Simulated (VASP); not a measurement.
## LaH2: 7 runs along one coordinate

System: LaH2 (Fm-3m, 3 atoms in the cell).
Method: Kohn-Sham DFT of a periodic cell, PBE, VASP PAW PBE potentials, recommended, no spin polarisation (VASP 6.6.1).

The 7 runs differ only in the geometry, by an even scaling of the cell at fixed fractional positions. The structure derives from an entry of the Crystallography Open Database.

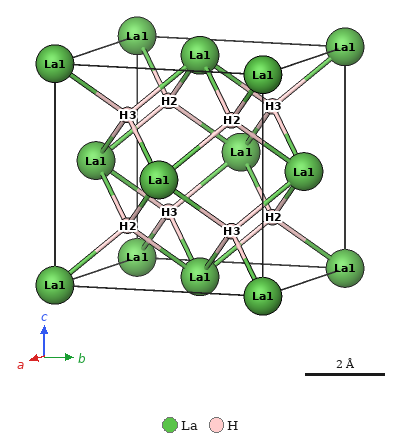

Figure 1. The structure of run 4 (ball-and-stick view of the cell 4 times as large as that of the calculation, set on its symmetry axes, seen slightly off an axis; atoms are numbered from 1 in the order of the input).

## INCAR of run 4
```
SYSTEM = LaH2
PREC = Accurate
ENCUT = 520
EDIFF = 1E-7
ISMEAR = -1
SIGMA = 0.05
LREAL = .FALSE.
LASPH = .TRUE.
NELM = 60
ALGO = Normal
ISIF = 2
LWAVE = .FALSE.
LCHARG = .TRUE.
GGA = PE
LELF = .TRUE.
LVHAR = .TRUE.
NBANDS = 14
```

## KPOINTS of run 4
```
Automatic mesh
0
G
  8 8 8
  0 0 0
```

## POSCAR of run 4
```
LaH2
1.0
    0.0000000000      2.8335000000      2.8335000000
    2.8335000000      0.0000000000      2.8335000000
    2.8335000000      2.8335000000      0.0000000000
La H
1 2
Direct
    0.0000000000      0.0000000000      0.0000000000
    0.7500000000      0.7500000000      0.7500000000
    0.2500000000      0.2500000000      0.2500000000
```

Command:
```bash
cat potpaw_PBE.64/La/POTCAR potpaw_PBE.64/H/POTCAR > POTCAR
mpirun -np 1 vasp_std > vasp.out
```

Run 2 has the same physical settings and fractional positions; its lattice vectors (Å) are:
```
   0.000000    2.795205    2.795205
   2.795205    0.000000    2.795205
   2.795205    2.795205    0.000000
```

## Results, with one run withheld

| run | volume per atom (Å³) | free energy per atom, from the lowest run given (meV) | pressure (GPa) |
| --- | --- | --- | --- |
| 1 | 14.256 | 10.03 | 3.91 |
| 2 | 14.560 | ? | ? |
| 3 | 14.863 | 0.70 | 0.94 |
| 4 | 15.166 | 0.00 | −0.35 |
| 5 | 15.470 | 1.63 | −1.52 |
| 6 | 15.773 | 5.37 | −2.58 |
| 7 | 16.076 | 11.03 | −3.55 |

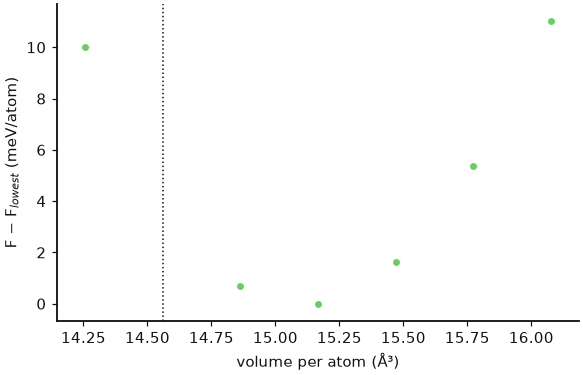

Figure 2. Free energy per atom of the runs given; the dotted line marks run 2.

Estimate the energy of run 2 from the others.

A cubic polynomial in V^(−2/3) (the Birch–Murnaghan form), fitted to the 6 runs given, misses them by under 0.01 meV per atom. With x = V^(−2/3) − 0.16263 Å⁻², it reads F = 0.21733 − 516.68 x + 2.4744e+05 x² − 2.1753e+05 x³ (meV per atom). At run 2 it gives 3.95 meV per atom, and the run itself gives 3.97. The slope of the fit gives a pressure −dF/dV of 2.44 GPa there, and the run prints 2.35 GPa. The two needn't agree exactly: the fit is approximate, and the printed stress carries an error of its own. The fit has its minimum at 15.102 Å³ per atom, where V d²F/dV² gives 62.3 GPa: the bulk modulus at this level, since symmetry fixes the shape and the positions.

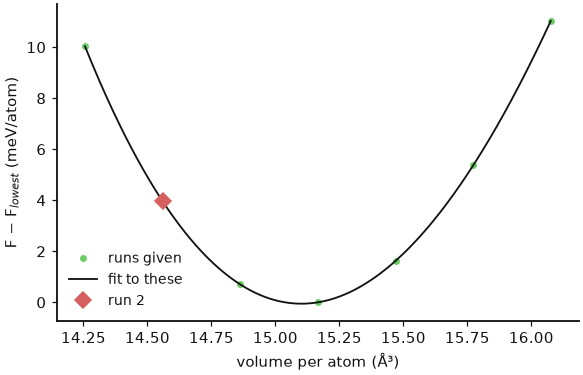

Figure 3. The fit and the withheld run.

## OSZICAR and lines of OUTCAR (run 2)
```
N       E                     dE             d eps       ncg     rms          rms(c)
DAV:   1     0.103141154774E+03    0.10314E+03   -0.44803E+03   820   0.115E+03
DAV:   2    -0.406507832856E+01   -0.10721E+03   -0.97157E+02  1028   0.183E+02
DAV:   3    -0.135374172684E+02   -0.94723E+01   -0.92568E+01  1022   0.878E+01
DAV:   4    -0.142006480821E+02   -0.66323E+00   -0.65697E+00  1496   0.170E+01
DAV:   5    -0.142323865470E+02   -0.31738E-01   -0.31732E-01  1158   0.267E+00    0.507E+00
DAV:   6    -0.136834562276E+02    0.54893E+00   -0.75364E-01  1410   0.458E+00    0.253E+00
DAV:   7    -0.135452275155E+02    0.13823E+00   -0.59573E-01  1266   0.381E+00    0.640E-01
DAV:   8    -0.135483399770E+02   -0.31125E-02   -0.19837E-02  1428   0.145E+00    0.225E-01
DAV:   9    -0.135484636264E+02   -0.12365E-03   -0.18328E-03  1436   0.457E-01    0.804E-02
DAV:  10    -0.135484087145E+02    0.54912E-04   -0.52724E-04  1372   0.159E-01    0.139E-02
DAV:  11    -0.135484087831E+02   -0.68574E-07   -0.71051E-06  1558   0.201E-02    0.606E-03
DAV:  12    -0.135484072780E+02    0.15051E-05   -0.48859E-06  1476   0.171E-02    0.983E-04
DAV:  13    -0.135484073193E+02   -0.41244E-07   -0.50447E-08  1162   0.234E-03
   1 F= -.13548407E+02 E0= -.13542829E+02  d E =-.111567E-01
[... from OUTCAR:]
  free energy    TOTEN  =       -13.54840732 eV
  energy without entropy =      -13.53725065  energy(sigma->0) =      -13.54282899
 E-fermi :   6.6997     XC(G=0):  -9.5538     alpha+bet :-14.2685
  free  energy   TOTEN  =       -13.5484073193 eV
  energy  without entropy=      -13.5372506535  energy(sigma->0) =      -13.54282899
```

Wall times with 3 atoms in the input: PBE single point, 28 s; PBE equation of state (6 runs), 24 to 33 s each. They ran on one MPI rank of Intel Xeon Platinum 8488C (Sapphire Rapids). Each time covers all that its run computed. The hosts were shared with other jobs.
